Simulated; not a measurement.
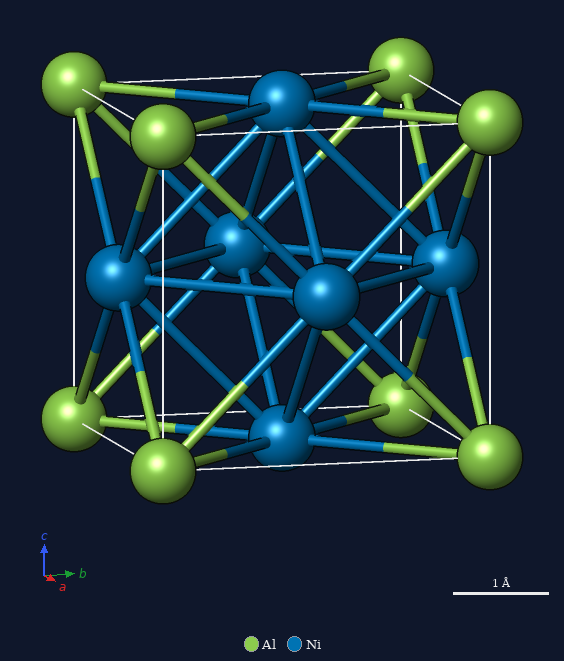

Lattice vibrations of solid AlNi$_{3}$, space group Pm-3m (No. 221), at the zone centre. A ball-and-stick model of the cell of the calculation, seen slightly off an axis.

Level of theory: DFT PBE, scalar-relativistic, plane waves, PAW. Settings: plane-wave cutoff 420 eV; k-point mesh 14 × 14 × 14; occupations gaussian; smearing width 0.2 eV; collinear spin.

The frequencies depend somewhat on the k-mesh and the smearing.

Q: Which optical modes does it have, at what frequencies, and is it stable there?

A: The calculation's cell holds 4 atoms, so there are 9 optical modes, in 3 levels. The optical modes span T₂u + 2T₁u. No level is unstable.

```json
{"level": "1", "symmetry": "T₂u", "frequency (cm⁻¹)": "201", "activity": "silent"}
{"level": "2", "symmetry": "T₁u", "frequency (cm⁻¹)": "221", "activity": "infrared-active"}
{"level": "3", "symmetry": "T₁u", "frequency (cm⁻¹)": "323", "activity": "infrared-active"}
```

In this calculation the crystal has no gap, so free carriers would screen its infrared response.

The modes drawn as arrows (one member of each degenerate set):

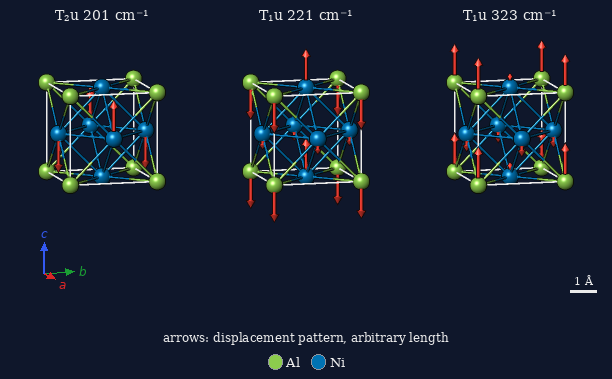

Cost: the PBE phonon run behind this took 21 min of wall time on one thread of Arm Neoverse V1, with a peak memory of 1.9 GiB. Command: `dft run input.yaml --threads 1 --pin off --max-ram 2560MiB --backend cpu --events-out ev --progress --plain --runs-dir out`. The host was shared, and the program was a development build.
